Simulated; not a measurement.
# BiAu₂: what the electrons do

Space group Fd-3m; the calculation finds a residual pressure of about 4 GPa at this fixed cell.

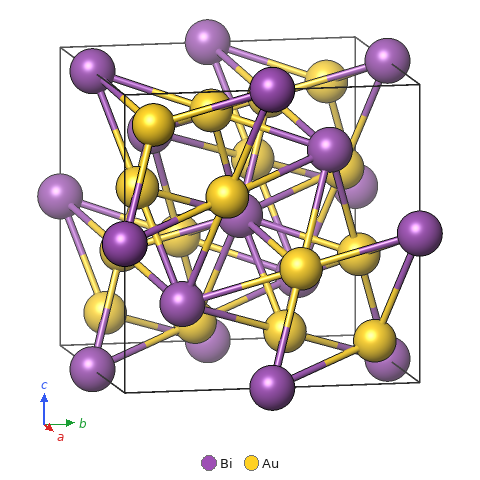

The conventional cell.

Input file:

```
crystal:
  lattice:
    - [0.0, 3.971, 3.971]
    - [3.971, 0.0, 3.971]
    - [3.971, 3.971, 0.0]
  atoms:
    - { symbol: Bi, position: [0.0, 0.0, 0.0] }
    - { symbol: Bi, position: [0.25, 0.25, 0.25] }
    - { symbol: Au, position: [0.625, 0.625, 0.625] }
    - { symbol: Au, position: [0.125, 0.625, 0.625] }
    - { symbol: Au, position: [0.625, 0.625, 0.125] }
    - { symbol: Au, position: [0.625, 0.125, 0.625] }
basis:
  ecutwfc: 500
  fft_grid_basis: typed
kpoints:
  mp_grid: { grid: [8, 8, 8] }
hamiltonian:
  xc: r2scan
scf:
  occupations: { method: gaussian, width: 0.05 }
output:
  forces: true
  stress: true
  eigenvalues: true
  bader: true
  write_density: true
  volumetric_format: npy
  elf: true
```

Run with:

```sh
dft run input.yaml --threads 2 --pin off --max-ram 4096MiB --backend cpu --events-out ev --progress --plain --runs-dir out
```

The picture shows the conventional cell (a = 7.94 Å, b = 7.94 Å, c = 7.94 Å, α = 90.00°, β = 90.00°, γ = 90.00°).

The calculation used DFT r2SCAN, scalar-relativistic, plane waves, PAW.

Core electrons are frozen (PAW), so the maps are meaningful between the atoms, not at the nuclei.

### 1. Bonding charge

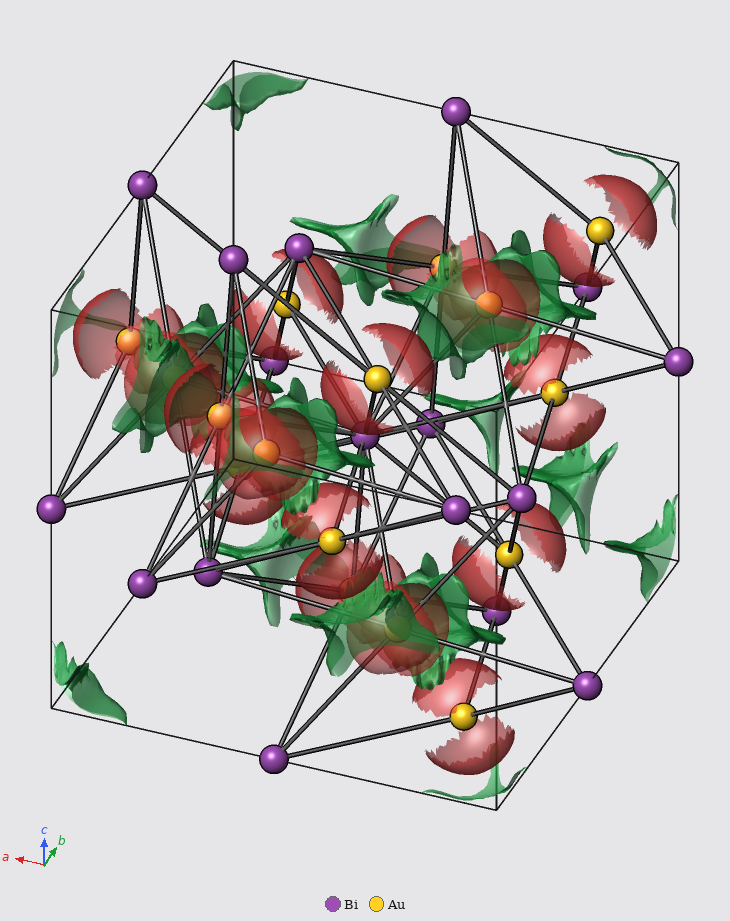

*Deformation density (self-consistent density less superposed neutral spherical atoms): green surfaces at +0.04 and red ones at −0.04 e/Å³, in the conventional cell seen at an oblique angle (the regions close to the nuclei are left out). Cores are masked to 0.9 Å (Bi) and 0.9 Å (Au).*

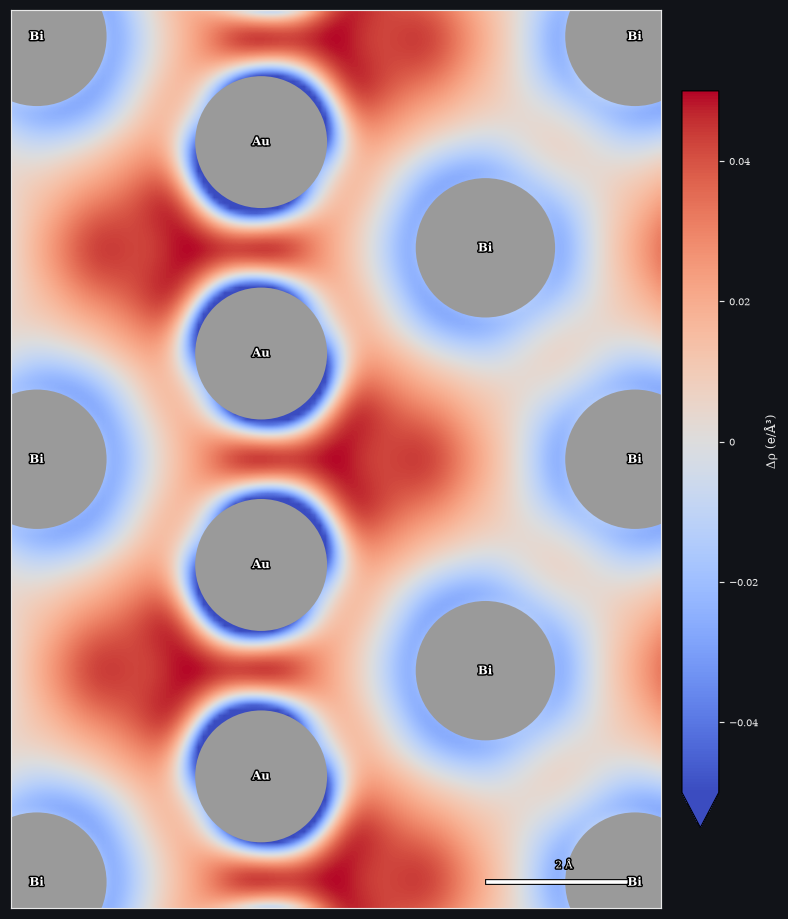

Second picture: a map on the (011) plane of the conventional cell, with grey discs over the atomic cores.

What does the deformation density say about the bonding?

Au–Au (2.81 Å): Δρ is +0.04 e/Å³ at the midpoint. Au–Bi (3.29 Å): Δρ is +0.007 e/Å³ at the midpoint. Bi–Bi (3.44 Å): Δρ is about zero at the midpoint. Over the whole cell, outside the masked cores, the largest gain, 0.05 e/Å³, lies 1.7 Å from a gold nucleus, and the largest loss lies at the edge of the masked core of Au. In all about 0.19 e an atom is rearranged against the free atoms.

### 2. States by energy

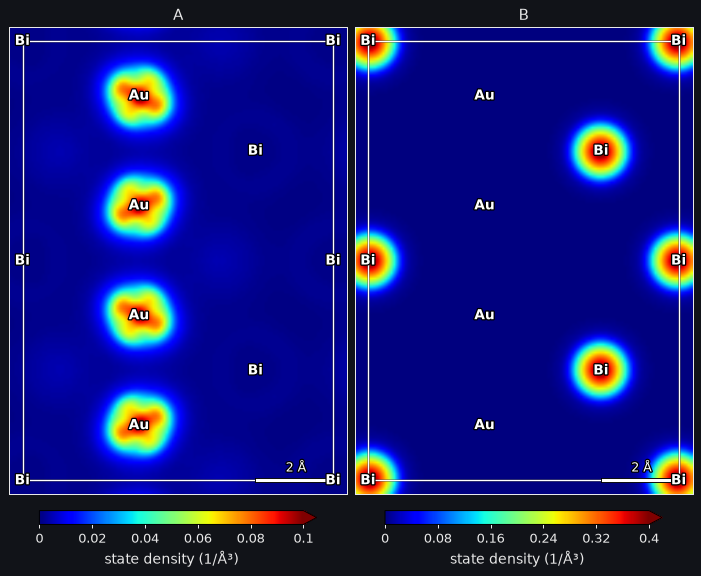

BiAu₂: densities of the states in two energy windows, on the (101) plane of the conventional cell.

The windows, about the Fermi level, are −24.09 to −23.89 eV and −5.6 to −2.8 eV. Which panel shows which?

Panel A: −5.6 to −2.8 eV, the middle third of the occupied valence band, mainly Au 5d (90 %).
Panel B: −24.09 to −23.89 eV, a separate group of bands (semicore or deep states), mainly Bi 5d (over 95 %).
The characters are Löwdin shares on a minimal set of atomic orbitals.

### 3. Moving an atom

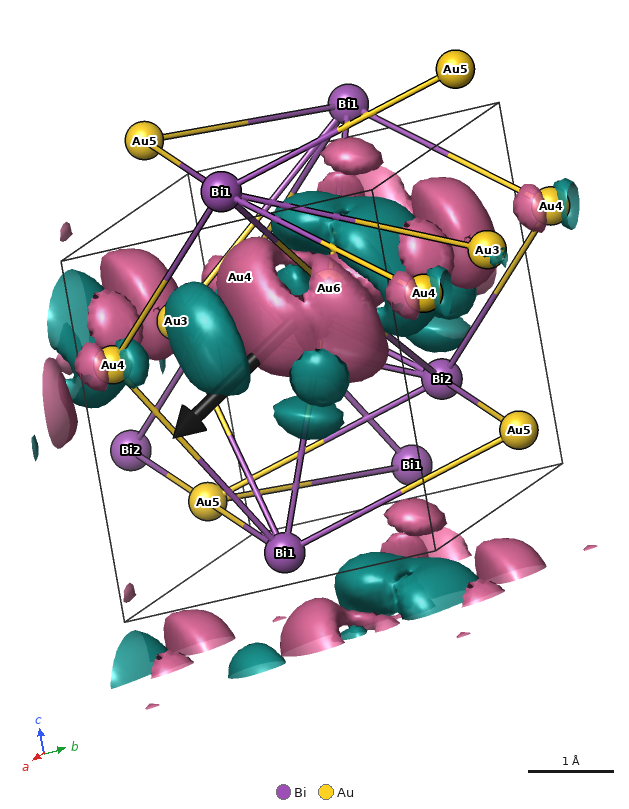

Au6 was moved by 0.05 Å roughly along [2 −1 −1] in the axes of the cell drawn (arrow, not to scale). Change of the density less the rigid motion of the neutral atom's own density: teal surfaces at +0.0015 and pink ones at −0.0015 e/Å³, in the cell of the calculation (origin moved) seen slightly off an axis.

How do the electrons respond beyond following the atom?

About 0.03 e is rearranged in the cell. Outside the cores the largest gain lies at the edge of the masked core of Au, and the largest loss lies there too, on other sides.

What restoring force does the calculation give for this move?

The force on it changes by 0.34 eV/Å along the move, against it: a stiffness of about 6.8 eV/Å² for this sublattice shift.

### 4. Change of volume

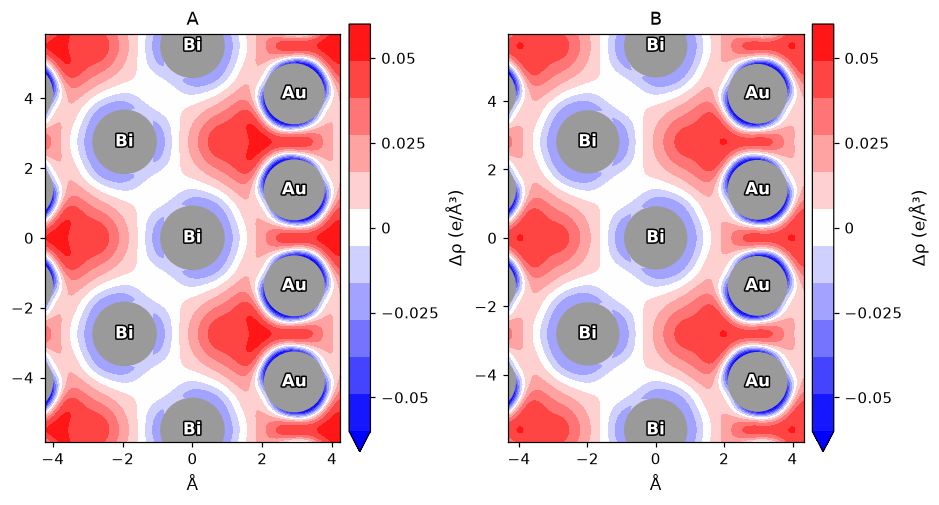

BiAu₂: deformation density on the (011) plane of the conventional cell at two volumes, with the same fractional coordinates and one colour scale. Grey discs cover the cores. Panel A has 94 % of the volume of panel B.

What changes between the database cell and the scaled one?

From B to A, Au–Au goes from 2.81 to 2.75 Å, and Δρ at its midpoint from +0.04 to +0.05 e/Å³. From B to A, Au–Bi goes from 3.29 to 3.23 Å, and Δρ at its midpoint from +0.007 to +0.008 e/Å³. The pressure is 4 GPa in B and 13 GPa in A. The rearranged charge is 0.19 e an atom in B and 0.19 e in A.

### 5. Putting it together

The two pressures give a mean stiffness −ΔP/Δln V of about 153 GPa over this range, with the atoms held at their fractional positions.

Run times: 25 s (base cell), 17 s (state densities), 3.1 min (moved atom) and 24 s (scaled cell), on 2 threads of Arm Neoverse V2, with other jobs on the host.
